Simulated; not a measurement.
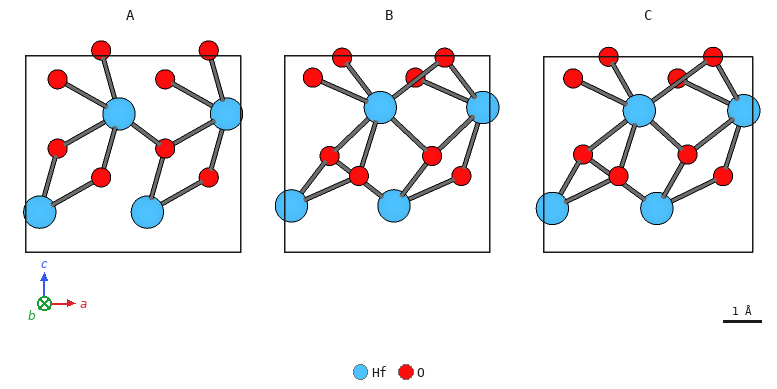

3 geometries from one relaxation of a crystal of HfO2 (set up in Pca2_1), in shuffled order. A ball-and-stick model of the cell of the calculation, seen along the b axis.

Case: volume × 1.06, shape and atoms relaxed.

Theory: DFT PBE, scalar-relativistic, plane waves, PAW. Set-up: plane-wave cutoff 420 eV; k-point mesh 4 × 6 × 6; occupations gaussian; smearing width 0.02 eV; no spin polarisation; cell relaxed at fixed volume; force threshold 0.01 eV/Å; at most 30 steps.

Put them in the order of the run, from the start to the converged end.

B, C, A. They are steps 0, 3, 10, at +24.0 meV per atom, +16.3 meV per atom relative to the last. The largest moves relative to the cell, 0.52 Å, are those of O atoms. By element the largest moves are O 0.52 Å, Hf 0.26 Å. The drawn cell changes at constant volume: a 5.418 → 5.685 Å (+4.9 %), b 5.154 → 4.921 Å (−4.5 %), c 5.196 → 5.187 Å (−0.2 %). Some distances before and after: Hf–O 2.397 → 3.199 Å, Hf–Hf 3.502 → 3.332 Å, Hf–O 2.307 → 2.173 Å, Hf–O 2.151 → 2.030 Å. Near contacts open, among them: Hf–O (2.40 → 3.20 Å). Among the angles between lasting bonds that change: O–Hf–O 119.5° → 97.4°, O–Hf–O 134.2° → 153.7°, Hf–O–Hf 109.4° → 126.8°. The space group (tolerance 0.01 Å) goes from Pca2_1 (No. 29) to Pbcn (No. 60). The energy falls by 24.0 meV per atom in 8 accepted moves (10 points after the start). The largest force component goes from 0.1 to 0.0022 eV/Å. The pressure goes from −10.72 to 6.62 GPa. At 2 points the geometry stayed and the basis and grid were re-selected for the new cell (energy shift of 1.4 meV per atom at most each time). Cost: 6 min on 4 threads of Intel(R) Xeon(R) Processor @ 2.50GHz (Skylake/Cascade Lake), with other jobs on the host, peak memory 0.9 GiB.
